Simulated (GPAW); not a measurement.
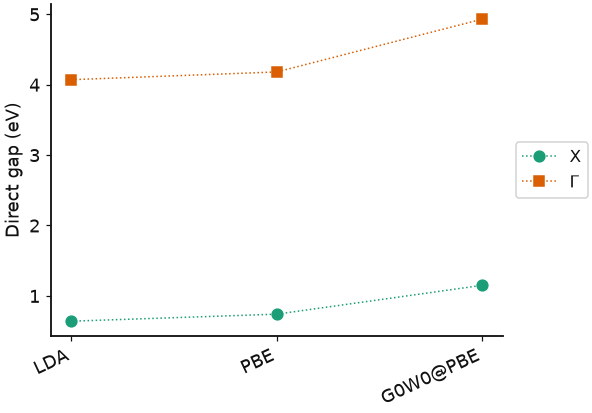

Direct gap at each named k point, by several methods on one cell of zincblende SnS, space group F-43m, 2 atoms in the primitive cell; cubic a = 6.530 Å. All runs are without spin-orbit coupling and carry no moments. The smallest gap is indirect or lies off these points.

Does G0W0@PBE open these direct gaps by one amount over PBE?

The shifts are +0.41 eV at X and +0.75 eV at Γ: a spread of 0.33 eV on a mean of 0.58 eV, so one shift doesn't describe them.

How do the methods rank at X?

From low to high: LDA 0.64, PBE 0.74, G0W0@PBE 1.15 eV.

| method | program | X (eV) | Γ (eV) |
| --- | --- | --- | --- |
| LDA | GPAW | 0.64 | 4.07 |
| PBE | GPAW | 0.74 | 4.18 |
| G0W0@PBE | GPAW | 1.15 | 4.93 |

Settings. LDA: the program's PAW data sets (release 1.2.1) made for this functional, 6×6×6 k mesh, 450 eV cutoff, Fermi-Dirac smearing of 0.05 eV (GPAW 26.7.0). PBE: GPAW PAW data sets (gpaw-data 1.2.1), 6×6×6 k mesh, 450 eV cutoff, Fermi-Dirac smearing of 0.05 eV (GPAW). G0W0@PBE: PBE, GPAW PAW data sets (gpaw-data 1.2.1), 4×4×4 k mesh, 450 eV cutoff, Fermi-Dirac smearing of 0.001 eV (GPAW 26.7.0), G0W0 with response cutoff 150 eV, frequency model plasmon pole and response bands 290, extrapolated in the response cutoff.

These are three of the 6 methods that were run on this cell. Spin-orbit coupling is left out, which matters for Sn. The usual form of SnS is layered orthorhombic. LDA, GGA and most meta-GGA functionals understate gaps. G0W0@PBE: the k mesh is coarse. G0W0@PBE: the quasiparticle gap is taken among the few k points that were corrected. G0W0@PBE: the long-wavelength limit can be off by a per cent or two. Over all k points computed the smallest gap is 0.20 eV in LDA, 0.31 eV in PBE and 0.51 eV in G0W0@PBE, from the valence top at a point off the named ones to the conduction bottom at X.

Time and hardware: 3 timed runs behind this (inputs of 2 atoms) took 7.3 s to 19 min of wall time each, on one thread of Intel Xeon 6975P-C (Granite Rapids) or Intel Xeon Platinum 8488C (Sapphire Rapids). For example: LDA single point, 7.3 s; PBE single point, 7.8 s. Each time covers all that its run computed. The hosts were shared, so the times are rough.
